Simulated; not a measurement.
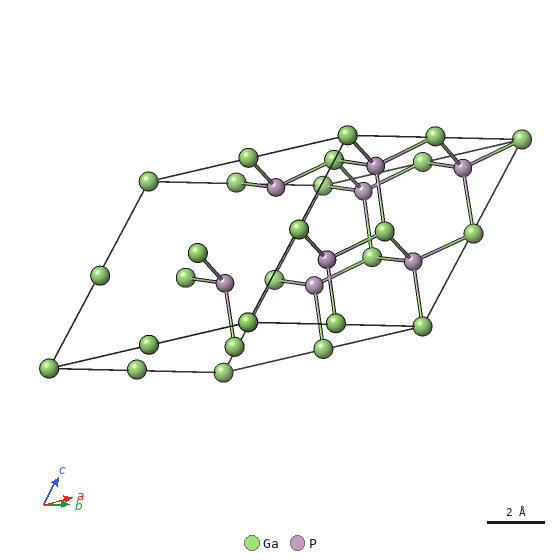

Drawn in the ball-and-stick manner and seen from a general direction. Atoms at the boundary of the supercell (the box) are drawn once for each face, edge or corner they touch. The host is GaP, in a cell of 16 sites, and the cell carries a charge of -1.

> Where does the cell differ from the host, and how?

A gallium vacancy. Around the empty site lie four P at about 2.4 Å.

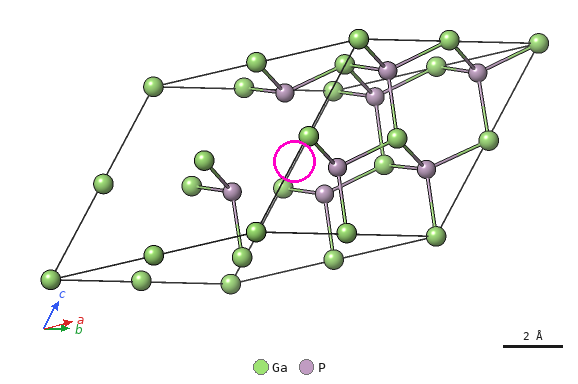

The same cell with a ring at the defect's site.

The atoms were relaxed in the host's cell with DFT PBE, scalar-relativistic, plane waves, PAW.

Time and hardware: the PBE relaxation behind this (15 atoms in its input) took 3.6 s of wall time on 4 threads of AMD EPYC 7R43 (Zen 3), with a peak memory of 0.53 GiB. The machine was shared with other jobs. The program was a development build.
